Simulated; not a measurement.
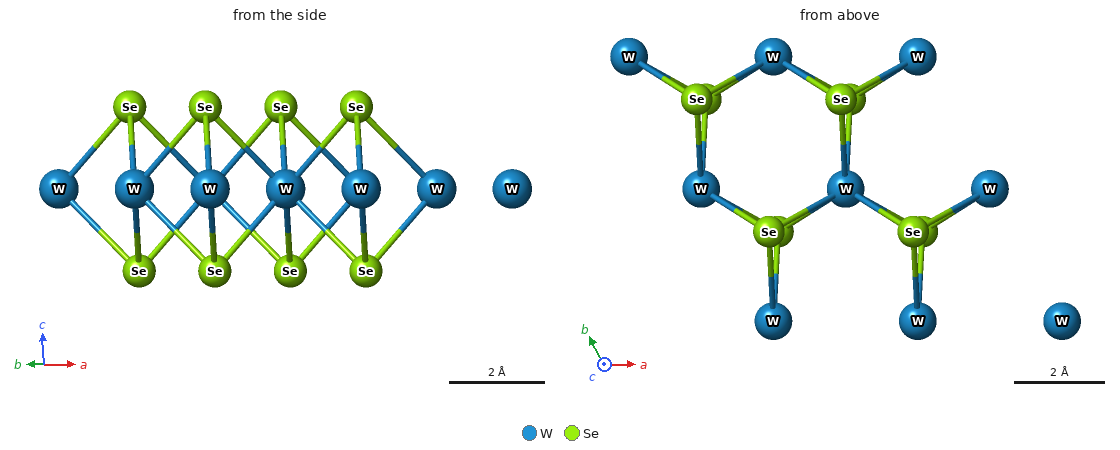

A ball-and-stick picture of a periodic sheet, seen from the side and from above. The surface normal points up in side views; the vacuum is left out. 2×2 cells are drawn in the plane, with atoms at the edges repeated.

The cell holds 1 W, 2 Se.

Question: Which species face the vacuum on either side?

Answer: The top face ends in Se, the bottom face in Se. The two faces are alike.

Question: Read the thickness off the scale bar.

Answer: About 3.5 Å from the lowest to the highest atom.

Question: Go down through the slab and list the planes.

Answer: Three planes: Se / W / Se.

Question: How is it built?

Answer: About every W there are six Se in a distorted trigonal prismatic arrangement at about 2.5 to 2.6 Å. The coordination shell of Se holds three W in a trigonal pyramidal arrangement at about 2.5 to 2.6 Å. Some metal-metal contacts may not be counted. The contacts within bonding distance build WSe2 layers parallel to the surface.

The initial geometry was a structure listed in the Materials Project. The cell was then strained or its atoms displaced on purpose. A calculation with the program used it as input.

At this level of theory the run's own cell isn't at rest (forces up to 1.2 eV/Å), so its distances can differ from those at equilibrium, the more so the softer the solid.

The PBE single point behind this (3 atoms in its input) needed 28 s (wall time) on one thread (processor not recorded). The command was `dft run input.yaml --threads 1 --pin off --max-ram 1331MiB --backend cpu --events-out ev --progress --plain --runs-dir out`. The program was a development build.
